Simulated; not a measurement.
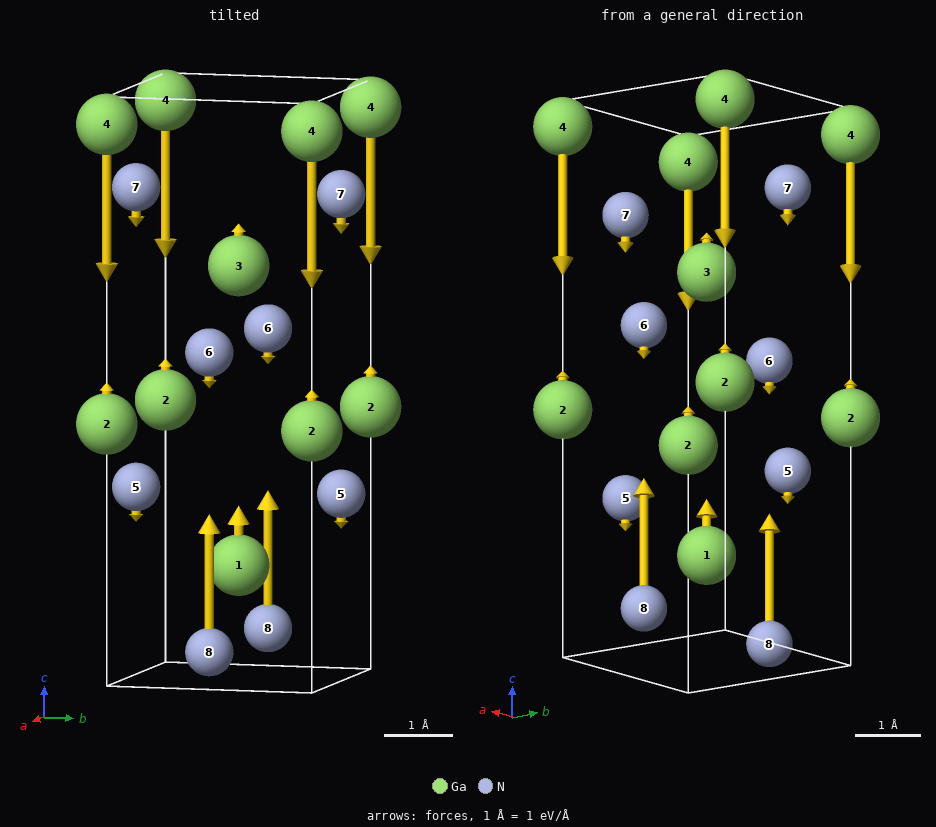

Crystal structure, spheres-only style, seen slightly off an axis and from a general direction. The simulation cell is drawn as a box. The arrows are the computed forces on the atoms.

System: GaN. The numbers come from DFT r2SCAN, scalar-relativistic, plane waves, PAW, using E_cut = 500 eV, Brillouin-zone sampling on an 8×8×3 mesh, Gaussian smearing of 0.05 eV, no spin polarisation.

Do the forces show a relaxed structure?

No. The atoms still feel forces of up to about 1.9 eV/Å, far above a usual threshold of 0.01 to 0.03 eV/Å.

The structure was taken from a structure listed in the Materials Project. The crystal was then opened or pressed together across a cut. The program was used for an electronic-structure calculation on it.

Timing: the r2SCAN single point behind this (8 atoms in its input) took 35 s (wall time) on 2 threads of Intel Xeon at 2.5 GHz (Skylake/Cascade Lake), with a peak memory of 0.59 GiB. The host was shared, and the program was a development build.
